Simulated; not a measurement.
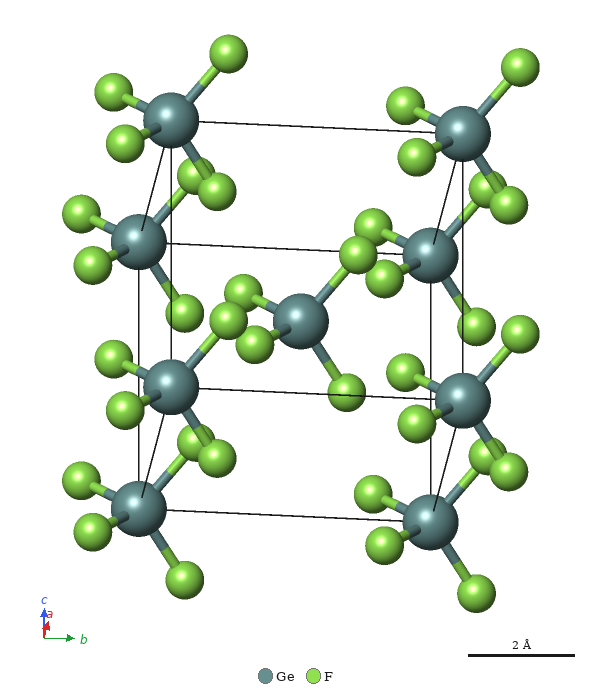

Structure drawing (ball-and-stick), viewed from a general direction. Lines trace the edges of the conventional unit cell. Finite groups of bonded atoms are drawn whole.

The box has a = 5.58 Å, b = 5.58 Å, c = 5.58 Å, α = 90.00°, β = 90.00°, γ = 90.00°.

Treated as bonds: F–Ge up to 2.16 Å (cut-off distances).

Determine the stoichiometry.

GeF4. The cell holds 2 Ge, 8 F, counting shared atoms by their share.

What does the coordination shell of F look like?

Each F has one Ge at about 1.7 Å.

To which atoms is each Ge bonded?

Each Ge has four F in a tetrahedral arrangement at about 1.7 Å.

Describe the bonded network.

The bonds build separate GeF4 groups.

It derives from a structure as deposited in the Crystallography Open Database. Earlier steps of the study may have refined or changed the cell and positions. A calculation with the program used it as input.

The run behind this (5 atoms in its input, 2 SCF iterations) took 56 s on one thread (processor not recorded). The program was a development build.
